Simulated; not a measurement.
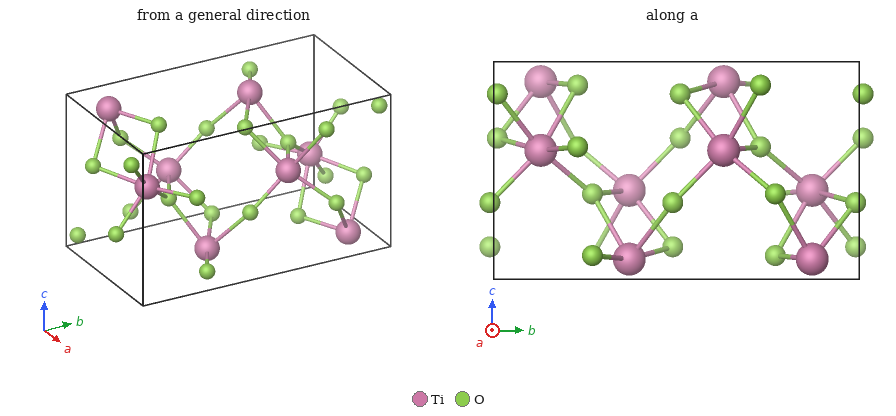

Shown here is a ball-and-stick view of the crystal, taken from a general direction and along the a axis. Atoms at the boundary of the conventional unit cell (the box) are drawn once for each face, edge or corner they touch.

The lattice constants are a = 5.170 Å, b = 9.258 Å, c = 5.503 Å, α = 90.00°, β = 90.00°, γ = 90.00°.

Formula?

Answer. TiO2. The cell holds 8 Ti, 16 O, counting shared atoms by their share.

What are the neighbours of Ti?

Answer. Six O in a distorted octahedral arrangement at about 1.9 to 2.1 Å. Some metal-metal contacts may not be counted.

In how many dimensions do the bonds extend?

Answer. The bonds build a three-dimensional framework.

The initial geometry was a structure as deposited in the Crystallography Open Database. Earlier steps of the study, as a rule a relaxation of our own, may have changed the cell and positions, so they can lie some per cent off the listed ones. A calculation with the program used it as input.

Run time: the run behind this (24 atoms in its input, 2 SCF iterations) needed 63 s (wall time) on 4 threads of Intel Xeon at 2.5 GHz (Skylake/Cascade Lake), with a peak memory of 1.6 GiB. The host was shared, and the program was a development build.
